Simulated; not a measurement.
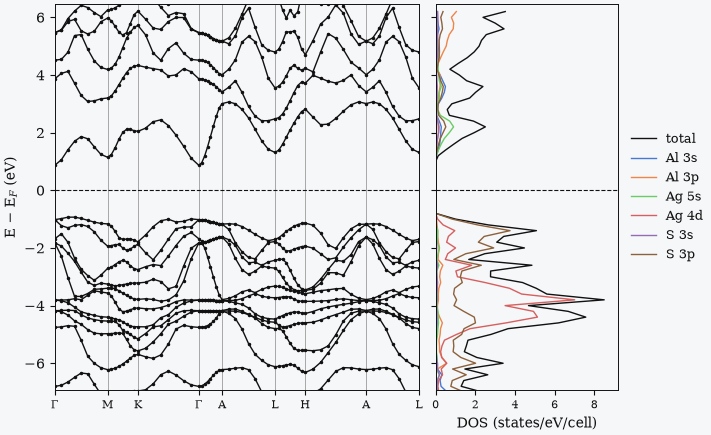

Band structure and density of states. Energies are counted from the Fermi level. The path runs straight from each named point to the next. The partial curves are projected on atomic shells; they sum to less than the total at higher energies, where shells without a projector contribute.

System: AlAgS₂, space group P3m1, 4 atoms in the cell.

```cif
data_structure
_symmetry_space_group_name_H-M 'P3m1'
_symmetry_Int_Tables_number 156
_cell_length_a 3.5000
_cell_length_b 3.5000
_cell_length_c 6.8400
_cell_angle_alpha 90.000
_cell_angle_beta 90.000
_cell_angle_gamma 120.000
_cell_volume 72.56
loop_
_atom_site_label
_atom_site_type_symbol
_atom_site_symmetry_multiplicity
_atom_site_Wyckoff_symbol
_atom_site_fract_x
_atom_site_fract_y
_atom_site_fract_z
_atom_site_occupancy
Al1 Al 1 a 0.00000 0.00000 0.00000 1
Ag1 Ag 1 b 0.33333 0.66667 0.54500 1
S1 S 1 b 0.33333 0.66667 0.18600 1
S2 S 1 c 0.66667 0.33333 0.81400 1
```

Computed with an electronic-structure code: DFT, PBE, all-electron LAPW, scalar-relativistic, no spin polarisation, 8×8×4 k mesh, Fermi-Dirac smearing of 0.03 eV.

Question: What does the band structure say about the gap?

Answer: The material is gapped. The gap along this path is 1.80 eV and indirect, from the valence-band top between Γ and M to the conduction-band bottom at Γ; the smallest direct gap is 1.89 eV, at Γ.

Question: What are the direct gaps at A, K and L?

Answer: The direct gaps are 4.18 eV at A, 3.83 eV at K and 3.02 eV at L.

The atoms aren't at rest in this cell (largest force 1.1 eV/Å), so the relaxed material can differ.

The run behind this (4 atoms in its input) took 69 s (wall time) on one thread (processor not recorded). The program was a development build.
